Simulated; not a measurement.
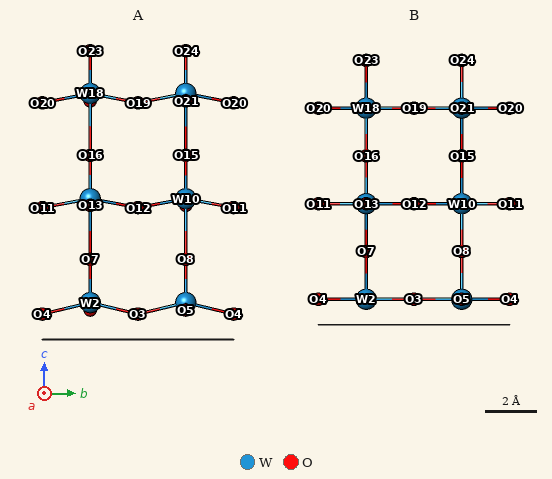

Two geometries of a slab of composition WO3 (cut from the P4/nmm phase), drawn at one scale. One is the start of a relaxation, the other its converged end. Style: ball-and-stick. Shown: the cell of the calculation, outlined in the plane, without the vacuum, along the a axis.

These are results of DFT PBEsol, scalar-relativistic, plane waves, PAW, not measurements. Set-up: plane-wave cutoff 420 eV; k-point mesh 9 × 5 × 1; occupations gaussian; smearing width 0.05 eV; no spin polarisation; dipole correction; atoms relaxed in a fixed cell; force threshold 0.02 eV/Å; at most 60 steps.

Q: Which one is relaxed?

A: Structure A is the relaxed one. The slab is the (1 1 0) face of WO3. The largest moves relative to the layer's centre, 0.58 Å, are those of O and W atoms. Largest moves by element: O 0.58 Å, W 0.58 Å. The lattice vectors keep their values. Near-neighbour distances that change, for instance: O–W 1.896 → 2.450 Å, O–W 1.896 → 2.399 Å, O–W 1.896 → 1.684 Å, O–W 1.896 → 1.707 Å. Bond angles that change, for instance: W–O–W 180.0° → 153.1°, W–O–W 180.0° → 158.1°, W–O–W 180.0° → 159.1°. After 8 geometry steps the energy has fallen by 5.856 eV per cell of the calculation. The largest force component goes from 5.4 to 0.008 eV/Å. The run took 12 min on 4 threads of Arm Neoverse V2, with other jobs on the host, peak memory 2.4 GiB.
